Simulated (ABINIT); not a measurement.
# Run report: SnO2, geometry relaxation (part 4 of 4)

SnO2 (P4₂/mnm, 6 atoms in the cell); Kohn-Sham DFT of a periodic cell, PBE, JTH PAW PBE v2.0, no spin polarisation (ABINIT 10.8.3); cutoff 625.86 eV, 3×3×4 k-mesh, fermi-dirac of 0.05 eV. The structure derives from an entry of the Crystallography Open Database.

Geometry of the input (Å; fractional positions):
```
4.7380  0.0000  0.0000
0.0000  4.7380  0.0000
0.0000  0.0000  3.1865
Sn 0.5000  0.5000  0.5000
Sn 0.0000  0.0000  0.0000
O  0.8071  0.1929  0.5000
O  0.6929  0.6929  0.0000
O  0.1929  0.8071  0.5000
O  0.3071  0.3071  0.0000
```

### What the program printed, continued
```
--- !ResultsGS
iteration_state: {dtset: 1, itime: 7, icycle: 1, }
comment   : Summary of ground state results
lattice_vectors:
- [  9.1092424,   0.0000000,   0.0000000, ]
- [  0.0000000,   9.1092424,   0.0000000, ]
- [  0.0000000,   0.0000000,   6.1134387, ]
lattice_lengths: [   9.10924,    9.10924,    6.11344, ]
lattice_angles: [ 90.000,  90.000,  90.000, ] # degrees, (23, 13, 12)
lattice_volume:   5.0728273E+02
convergence: {deltae: -2.036E-10, res2:  5.999E-10, residm:  2.495E-05, diffor: null, }
etotal    :  -2.04075575E+02
entropy   :   0.00000000E+00
fermie    :   1.85183656E-01
cartesian_stress_tensor: # hartree/bohr^3
- [  6.40805069E-07,   0.00000000E+00,   0.00000000E+00, ]
- [  0.00000000E+00,   6.40805069E-07,   0.00000000E+00, ]
- [  0.00000000E+00,   0.00000000E+00,   7.02580752E-07, ]
pressure_GPa:  -1.9459E-02
xred      :
- [  5.0000E-01,   5.0000E-01,   5.0000E-01, Sn]
- [ -1.7175E-10,  -1.7175E-10,  -1.6628E-10, Sn]
- [  8.0659E-01,   1.9341E-01,   5.0000E-01,  O]
- [  6.9341E-01,   6.9341E-01,  -1.6628E-10,  O]
- [  1.9341E-01,   8.0659E-01,   5.0000E-01,  O]
- [  3.0659E-01,   3.0659E-01,  -1.6628E-10,  O]
cartesian_forces: # hartree/bohr
- [ -0.00000000E+00,  -5.64688632E-22,  -0.00000000E+00, ]
- [ -0.00000000E+00,  -5.64688632E-22,  -0.00000000E+00, ]
- [ -2.18372358E-05,   2.18372358E-05,  -0.00000000E+00, ]
- [  2.18372358E-05,   2.18372358E-05,  -0.00000000E+00, ]
- [  2.18372358E-05,  -2.18372358E-05,  -0.00000000E+00, ]
- [ -2.18372358E-05,  -2.18372358E-05,  -0.00000000E+00, ]
force_length_stats: {min:   5.64688632E-22, max:   3.08825150E-05, mean:   2.05883433E-05, }
...

 Integrated electronic density in atomic spheres:
 ------------------------------------------------
 Atom  Sphere_radius  Integrated_density
    1        2.51086         12.07633698
    2        2.51086         12.07633698
    3        1.41465          4.57529616
    4        1.41465          4.57529616
    5        1.41465          4.57529616
    6        1.41465          4.57529616

---OUTPUT-----------------------------------------------------------------------

 Cartesian coordinates (xcart) [bohr]
  4.55462117521719E+00  4.55462117521720E+00  3.05671936402878E+00
 -1.56451316115082E-09 -1.56451316078777E-09 -1.01655644346823E-09
  7.34742932612824E+00  1.76181302430615E+00  3.05671936402878E+00
  6.31643420108786E+00  6.31643420108786E+00 -1.01655644346823E-09
  1.76181302430615E+00  7.34742932612824E+00  3.05671936402878E+00
  2.79280814934653E+00  2.79280814934653E+00 -1.01655644346823E-09
 Reduced coordinates (xred)
  4.99999999828250E-01  4.99999999828250E-01  4.99999999833718E-01
 -1.71750086387679E-10 -1.71750086347824E-10 -1.66282265734452E-10
  8.06590607752798E-01  1.93409391903702E-01  4.99999999833718E-01
  6.93409391903702E-01  6.93409391903702E-01 -1.66282265734452E-10
  1.93409391903702E-01  8.06590607752798E-01  4.99999999833718E-01
  3.06590607752797E-01  3.06590607752797E-01 -1.66282265734452E-10
 Cartesian forces (fcart) [Ha/bohr]; max,rms= 2.18372E-05 1.45582E-05 (free atoms)
 -0.00000000000000E+00 -5.64688631502867E-22 -0.00000000000000E+00
 -0.00000000000000E+00 -5.64688631502867E-22 -0.00000000000000E+00
 -2.18372357754191E-05  2.18372357754190E-05 -0.00000000000000E+00
  2.18372357754191E-05  2.18372357754190E-05 -0.00000000000000E+00
  2.18372357754191E-05 -2.18372357754190E-05 -0.00000000000000E+00
 -2.18372357754191E-05 -2.18372357754190E-05 -0.00000000000000E+00
 Gradient of E wrt nuclear positions in reduced coordinates (gred)
  0.00000000000000E+00  5.14388559866168E-21  0.00000000000000E+00
  0.00000000000000E+00  5.14388559866168E-21  0.00000000000000E+00
  1.98920673010197E-04 -1.98920673010197E-04 -0.00000000000000E+00
 -1.98920673010197E-04 -1.98920673010197E-04 -0.00000000000000E+00
 -1.98920673010197E-04  1.98920673010197E-04 -0.00000000000000E+00
  1.98920673010197E-04  1.98920673010197E-04  0.00000000000000E+00
 Scale of Primitive Cell (acell) [bohr]
  9.10924235356342E+00  9.10924235356342E+00  6.11343873009068E+00
 Real space primitive translations (rprimd) [bohr]
  9.10924235356342E+00  0.00000000000000E+00  0.00000000000000E+00
  0.00000000000000E+00  9.10924235356342E+00  0.00000000000000E+00
  0.00000000000000E+00  0.00000000000000E+00  6.11343873009068E+00
 Unitary Cell Volume (ucvol) [Bohr^3]=  5.07282730088085E+02
 Angles (23,13,12)= [degrees]
  9.00000000000000E+01  9.00000000000000E+01  9.00000000000000E+01
 Lengths [Bohr]
  9.10924235356342E+00  9.10924235356342E+00  6.11343873009068E+00
 Stress tensor in cartesian coordinates (strten) [Ha/bohr^3]
  6.40805068690201E-07  0.00000000000000E+00  0.00000000000000E+00
  0.00000000000000E+00  6.40805068684996E-07  0.00000000000000E+00
  0.00000000000000E+00  0.00000000000000E+00  7.02580751544071E-07
 Total energy (etotal) [Ha]= -2.04075574775996E+02

 Difference of energy with previous step (new-old):
           Absolute (Ha)=-5.60712E-07
           Relative     =-2.74757E-09

 At Broyd/MD step   7, gradients are converged :
  max grad (force/stress) = 7.0258E-05 < tolmxf= 5.0000E-04 ha/bohr (free atoms)

================================================================================

 ----iterations are completed or convergence reached----

 Mean square residual over all n,k,spin=   86.643E-09; max=  24.950E-06
 reduced coordinates (array xred) for    6 atoms
       0.499999999828      0.499999999828      0.499999999834
      -0.000000000172     -0.000000000172     -0.000000000166
       0.806590607753      0.193409391904      0.499999999834
       0.693409391904      0.693409391904     -0.000000000166
       0.193409391904      0.806590607753      0.499999999834
       0.306590607753      0.306590607753     -0.000000000166
 rms dE/dt=  1.3261E-04; max dE/dt=  1.9892E-04; dE/dt below (all hartree)
    1       0.000000000000      0.000000000000      0.000000000000
    2       0.000000000000      0.000000000000      0.000000000000
    3       0.000198920673     -0.000198920673      0.000000000000
    4      -0.000198920673     -0.000198920673      0.000000000000
    5      -0.000198920673      0.000198920673      0.000000000000
    6       0.000198920673      0.000198920673      0.000000000000

 cartesian coordinates (angstrom) at end:
    1      2.41020172858607     2.41020172858607     1.61754622647258
    2     -0.00000000082790    -0.00000000082790    -0.00000000053794
    3      3.88809215546972     0.93231130170242     1.61754622647258
    4      3.34251303111639     3.34251303111639    -0.00000000053794
    5      0.93231130170242     3.88809215546972     1.61754622647258
    6      1.47789042605575     1.47789042605575    -0.00000000053794

 cartesian forces (hartree/bohr) at end:
    1     -0.00000000000000    -0.00000000000000    -0.00000000000000
    2     -0.00000000000000    -0.00000000000000    -0.00000000000000
    3     -0.00002183723578     0.00002183723578    -0.00000000000000
    4      0.00002183723578     0.00002183723578    -0.00000000000000
    5      0.00002183723578    -0.00002183723578    -0.00000000000000
    6     -0.00002183723578    -0.00002183723578    -0.00000000000000
 frms,max,avg= 1.4558157E-05 2.1837236E-05   0.000E+00  0.000E+00  0.000E+00 h/b

 cartesian forces (eV/Angstrom) at end:
    1     -0.00000000000000    -0.00000000000000    -0.00000000000000
    2     -0.00000000000000    -0.00000000000000    -0.00000000000000
    3     -0.00112291581230     0.00112291581230    -0.00000000000000
    4      0.00112291581230     0.00112291581230    -0.00000000000000
    5      0.00112291581230    -0.00112291581230    -0.00000000000000
    6     -0.00112291581230    -0.00112291581230    -0.00000000000000
 frms,max,avg= 7.4861054E-04 1.1229158E-03   0.000E+00  0.000E+00  0.000E+00 e/A
 length scales=  9.109242353563  9.109242353563  6.113438730091 bohr
              =  4.820403458828  4.820403458828  3.235092454021 angstroms
 Fermi (or HOMO) energy (hartree) =   0.18518   Average Vxc (hartree)=  -0.39971
 Eigenvalues (hartree) for nkpt=   9  k points:
 kpt#   1, nband= 32, wtk=  0.02778, kpt=  0.0000  0.0000  0.0000 (reduced coord)
  -0.60104   -0.57669   -0.56968   -0.56825   -0.56825   -0.56603   -0.56522   -0.56267
  -0.56111   -0.56111   -0.51418   -0.45129   -0.45129   -0.39383   -0.12035    0.02860
   0.02860    0.03304    0.06548    0.09949    0.10088    0.12714    0.12714    0.14485
   0.14485    0.17210    0.19827    0.38284    0.39570    0.39570    0.54513    0.54794
      occupation numbers for kpt#   1
   2.00000    2.00000    2.00000    2.00000    2.00000    2.00000    2.00000    2.00000
   2.00000    2.00000    2.00000    2.00000    2.00000    2.00000    2.00000    2.00000
   2.00000    2.00000    2.00000    2.00000    2.00000    2.00000    2.00000    2.00000
   2.00000    1.99839    0.00161    0.00000    0.00000    0.00000    0.00000    0.00000
 prteigrs : prtvol=0 or 1, do not print more k-points.

--- !EnergyTerms
iteration_state     : {dtset: 1, itime: 7, icycle: 1, }
comment             : Components of total free energy in Hartree
kinetic             :  5.42041525739943E+01
hartree             :  6.56551485126381E+01
xc                  : -2.54496608461892E+01
Ewald energy        : -1.51190389130513E+02
psp_core            :  7.15603316036737E+00
local_psp           : -1.90193400063943E+02
PAW spherical_terms :  3.57425475559616E+01
internal            : -2.04075568237683E+02
'-kT*entropy'       : -1.33916781842357E-06
total_energy        : -2.04075569576851E+02
total_energy_eV     : -5.55317914712426E+03
...

--- !EnergyTermsDC
iteration_state     : {dtset: 1, itime: 7, icycle: 1, }
comment             : '"Double-counting" decomposition of free energy'
band_energy         : -1.34423131942599E+01
Ewald energy        : -1.51190389130513E+02
psp_core            :  7.15603316036737E+00
xc_dc               : -6.67276919474187E+01
PAW spherical_terms :  2.01287876749962E+01
internal            : -2.04075573436828E+02
'-kT*entropy'       : -1.33916781842357E-06
total_energy_dc     : -2.04075574775996E+02
total_energy_dc_eV  : -5.55317928860019E+03
...

--- !EnergyTermsWithPAWCore
iteration_state     : {dtset: 1, itime: 7, icycle: 1, }
comment             : 'Components of total free energy, including PAW core contributions'
Total energy        : -1.26557735230224E+04
Total energy DC     : -1.26557735282215E+04
Total energy (eV)   : -3.44381141576622E+05
Total energy DC (eV): -3.44381141718098E+05
...

 rms coord change=  3.3959E-04   atom, delta coord (reduced):
     1        0.000000000000      0.000000000000      0.000000000000
     2       -0.000000000000      0.000000000000      0.000000000000
     3       -0.000509392038      0.000509392038      0.000000000000
     4        0.000509392038      0.000509392038      0.000000000000
     5        0.000509392038     -0.000509392038      0.000000000000
     6       -0.000509392038     -0.000509392038      0.000000000000

 Cartesian components of stress tensor (hartree/bohr^3)
  sigma(1 1)=  6.40805069E-07  sigma(3 2)=  0.00000000E+00
  sigma(2 2)=  6.40805069E-07  sigma(3 1)=  0.00000000E+00
  sigma(3 3)=  7.02580752E-07  sigma(2 1)=  0.00000000E+00

-Cartesian components of stress tensor (GPa)         [Pressure= -1.9459E-02 GPa]
- sigma(1 1)=  1.88531360E-02  sigma(3 2)=  0.00000000E+00
- sigma(2 2)=  1.88531360E-02  sigma(3 1)=  0.00000000E+00
- sigma(3 3)=  2.06706394E-02  sigma(2 1)=  0.00000000E+00

== END DATASET(S) ==============================================================
================================================================================

 -outvars: echo values of variables after computation  --------
            acell      9.1092423536E+00  9.1092423536E+00  6.1134387301E+00 Bohr
           etotal     -2.0407557478E+02
            fcart     -0.0000000000E+00 -5.6468863150E-22 -0.0000000000E+00
                      -0.0000000000E+00 -5.6468863150E-22 -0.0000000000E+00
                      -2.1837235775E-05  2.1837235775E-05 -0.0000000000E+00
                       2.1837235775E-05  2.1837235775E-05 -0.0000000000E+00
                       2.1837235775E-05 -2.1837235775E-05 -0.0000000000E+00
                      -2.1837235775E-05 -2.1837235775E-05 -0.0000000000E+00
           strten      6.4080506869E-07  6.4080506868E-07  7.0258075154E-07
                       0.0000000000E+00  0.0000000000E+00  0.0000000000E+00
           xangst      2.4102017286E+00  2.4102017286E+00  1.6175462265E+00
                      -8.2790471048E-10 -8.2790471029E-10 -5.3793850312E-10
                       3.8880921555E+00  9.3231130170E-01  1.6175462265E+00
                       3.3425130311E+00  3.3425130311E+00 -5.3793850312E-10
                       9.3231130170E-01  3.8880921555E+00  1.6175462265E+00
                       1.4778904261E+00  1.4778904261E+00 -5.3793850312E-10
             xred      4.9999999983E-01  4.9999999983E-01  4.9999999983E-01
                      -1.7175008639E-10 -1.7175008635E-10 -1.6628226573E-10
                       8.0659060775E-01  1.9340939190E-01  4.9999999983E-01
                       6.9340939190E-01  6.9340939190E-01 -1.6628226573E-10
                       1.9340939190E-01  8.0659060775E-01  4.9999999983E-01
                       3.0659060775E-01  3.0659060775E-01 -1.6628226573E-10
 Calculation completed.
```

### Trajectory as extended XYZ (Å, eV, eV/Å), 7 frames, from step=0 to step=6
```
6
Lattice="4.7380 0.0000 0.0000 0.0000 4.7380 0.0000 0.0000 0.0000 3.1865" Properties=species:S:1:pos:R:3:forces:R:3 step=0 energy=-5553.06787
Sn    2.3690    2.3690    1.5933    0.0000   0.0000   0.0000
Sn    0.0000    0.0000    0.0000    0.0000   0.0000   0.0000
O     3.8240    0.9140    1.5933   -0.1839   0.1839   0.0000
O     3.2830    3.2830    0.0000    0.1839   0.1839   0.0000
O     0.9140    3.8240    1.5933    0.1839  -0.1839   0.0000
O     1.4550    1.4550    0.0000   -0.1839  -0.1839   0.0000
6
Lattice="4.7828 0.0000 0.0000 0.0000 4.7828 0.0000 0.0000 0.0000 3.2257" Properties=species:S:1:pos:R:3:forces:R:3 step=1 energy=-5553.16494
Sn    2.3914    2.3914    1.6129    0.0000   0.0000   0.0000
Sn    0.0000    0.0000    0.0000    0.0000   0.0000   0.0000
O     3.8583    0.9245    1.6129   -0.0511   0.0511   0.0000
O     3.3159    3.3159    0.0000    0.0511   0.0511   0.0000
O     0.9245    3.8583    1.6129    0.0511  -0.0511   0.0000
O     1.4669    1.4669    0.0000   -0.0511  -0.0511   0.0000
6
Lattice="4.8081 0.0000 0.0000 0.0000 4.8081 0.0000 0.0000 0.0000 3.2429" Properties=species:S:1:pos:R:3:forces:R:3 step=2 energy=-5553.17844
Sn    2.4041    2.4041    1.6214    0.0000   0.0000   0.0000
Sn    0.0000    0.0000    0.0000    0.0000   0.0000   0.0000
O     3.8779    0.9302    1.6214    0.0042  -0.0042   0.0000
O     3.3343    3.3343    0.0000   -0.0042  -0.0042   0.0000
O     0.9302    3.8779    1.6214   -0.0042   0.0042   0.0000
O     1.4738    1.4738    0.0000    0.0042   0.0042   0.0000
6
Lattice="4.8124 0.0000 0.0000 0.0000 4.8124 0.0000 0.0000 0.0000 3.2425" Properties=species:S:1:pos:R:3:forces:R:3 step=3 energy=-5553.17882
Sn    2.4062    2.4062    1.6213    0.0000   0.0000   0.0000
Sn    0.0000    0.0000    0.0000    0.0000   0.0000   0.0000
O     3.8814    0.9310    1.6213    0.0066  -0.0066   0.0000
O     3.3372    3.3372    0.0000   -0.0066  -0.0066   0.0000
O     0.9310    3.8814    1.6213   -0.0066   0.0066   0.0000
O     1.4752    1.4752    0.0000    0.0066   0.0066   0.0000
6
Lattice="4.8180 0.0000 0.0000 0.0000 4.8180 0.0000 0.0000 0.0000 3.2394" Properties=species:S:1:pos:R:3:forces:R:3 step=4 energy=-5553.17916
Sn    2.4090    2.4090    1.6197    0.0000   0.0000   0.0000
Sn    0.0000    0.0000    0.0000    0.0000   0.0000   0.0000
O     3.8860    0.9320    1.6197    0.0047  -0.0047   0.0000
O     3.3410    3.3410    0.0000   -0.0047  -0.0047   0.0000
O     0.9320    3.8860    1.6197   -0.0047   0.0047   0.0000
O     1.4770    1.4770    0.0000    0.0047   0.0047   0.0000
6
Lattice="4.8204 0.0000 0.0000 0.0000 4.8204 0.0000 0.0000 0.0000 3.2363" Properties=species:S:1:pos:R:3:forces:R:3 step=5 energy=-5553.17927
Sn    2.4102    2.4102    1.6181    0.0000   0.0000   0.0000
Sn    0.0000    0.0000    0.0000    0.0000   0.0000   0.0000
O     3.8881    0.9323    1.6181    0.0007  -0.0007   0.0000
O     3.3425    3.3425    0.0000   -0.0007  -0.0007   0.0000
O     0.9323    3.8881    1.6181   -0.0007   0.0007   0.0000
O     1.4779    1.4779    0.0000    0.0007   0.0007   0.0000
6
Lattice="4.8204 0.0000 0.0000 0.0000 4.8204 0.0000 0.0000 0.0000 3.2351" Properties=species:S:1:pos:R:3:forces:R:3 step=6 energy=-5553.17929
Sn    2.4102    2.4102    1.6175    0.0000   0.0000   0.0000
Sn    0.0000    0.0000    0.0000    0.0000   0.0000   0.0000
O     3.8881    0.9323    1.6175   -0.0011   0.0011   0.0000
O     3.3425    3.3425    0.0000    0.0011   0.0011   0.0000
O     0.9323    3.8881    1.6175    0.0011  -0.0011   0.0000
O     1.4779    1.4779    0.0000   -0.0011  -0.0011   0.0000
```

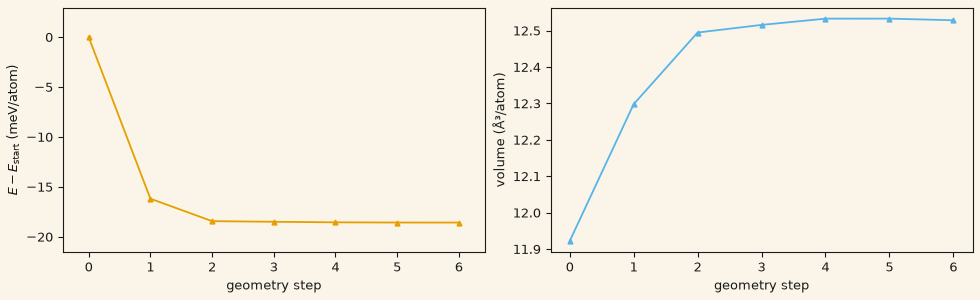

Figure 1. Progress of the relaxation, step by step (steps are counted from 0).

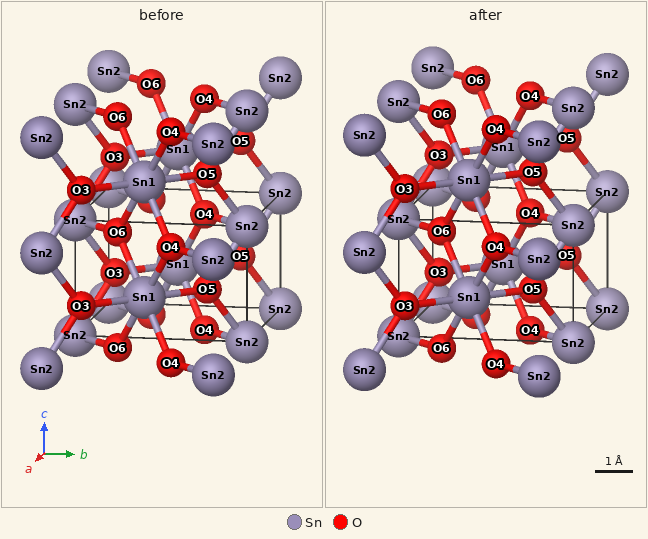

Figure 2. Before (left) and after (right) the relaxation, at one scale (ball-and-stick view of the cell of the calculation, repeated 2 × 1 × 2, seen slightly off an axis). The atoms keep their places relative to the cell (all moves are under 0.005 Å). Cell: a = b 4.738 → 4.820 Å (+1.7 %), c 3.187 → 3.235 Å (+1.5 %). Volume +5.1 %. Distances before and after: Sn1–O4 2.052 → 2.087 Å, Sn1–O3 2.058 → 2.090 Å. The space group stays P4_2/mnm (No. 136). Over 6 geometry steps the energy falls by 18.6 meV per atom. Largest force component: 0.18 eV/Å at the start, 0.0011 eV/Å at the end. (Atoms are counted from 1 in the order of the input.)

Launch command: `abinit run.abi > log 2>&1`.
